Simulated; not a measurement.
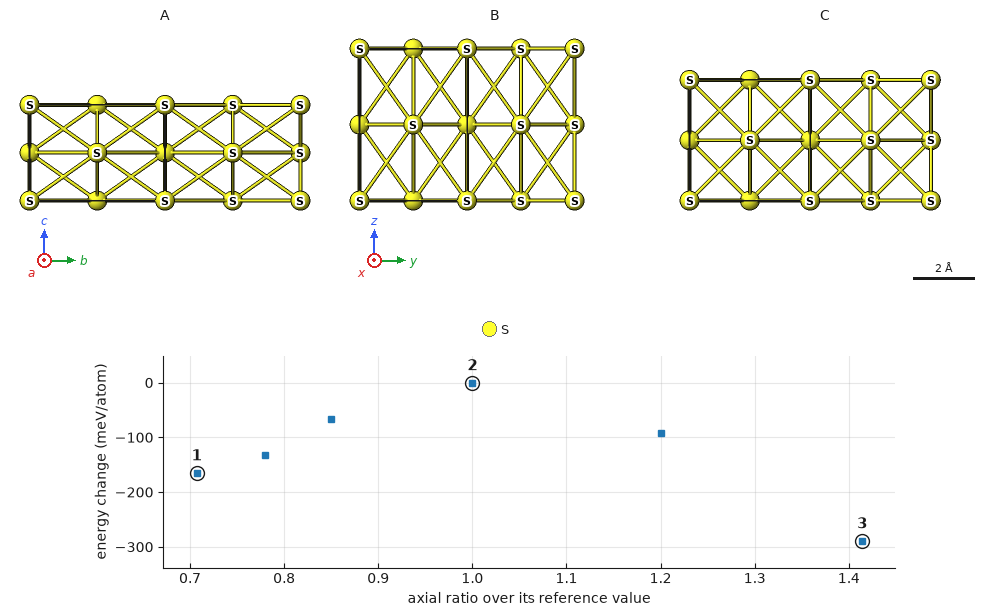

Energy scan for crystalline S (Fm-3m), in which the ratio of the cell's length along z to its lengths across, counted as 1 for the reference, is changed at fixed volume (a tetragonal or Bain path), with the atoms kept at their fractional coordinates. x, y and z are the Cartesian axes of the input. The frames are shuffled; the numbered points of the plot belong to them. A ball-and-stick model of the conventional cell (4 times the calculation's cell), repeated 1 × 2 × 1 with one cell outlined, seen along the a axis. Lengths and directions refer to the drawn axes.

Theory: DFT LDA, scalar-relativistic, plane waves, PAW. Settings: plane-wave cutoff 420 eV; k-point mesh 22 × 22 × 22; occupations gaussian; smearing width 0.15 eV; no spin polarisation. Energies (free energies at the smearing named) are counted from the cell as listed in its source, which wasn't relaxed.

Q: Which frame belongs to which numbered point?

A: Point 1 is frame A (the relative ratio 0.707, −164.7 meV/atom); 2 is frame C (the relative ratio 1.00, 0.0 meV/atom); 3 is frame B (the relative ratio 1.414, −288.9 meV/atom). Of the computed points the lowest is at the relative ratio 1.414, −288.9 meV/atom. A local maximum lies at 1.00 (0.0 meV/atom). The energy is still falling at the end of the range, so the minimum along this coordinate lies there or beyond. The end points stand at −164.7 meV/atom (0.707) and −288.9 meV/atom (1.414). The unrelaxed reference is under a pressure of −6.5 GPa. The distortion takes the space group from Fm-3m to I4/mmm, except for Im-3m at 0.707. At the relative ratio 1.414 the cell of the drawing goes a 3.989 → 3.554 Å, b 3.989 → 3.554 Å, c 3.989 → 5.025 Å.

Cost: 6 of the runs behind this (LDA single point) needed 2.4 to 9.1 s of wall time each (median 8.5 s), on one thread (processor not recorded). Launch command: `dft run input.yaml --threads 1 --pin off --max-ram 1228MiB --backend cpu --events-out ev --progress --plain --runs-dir out`. The program was a development build.
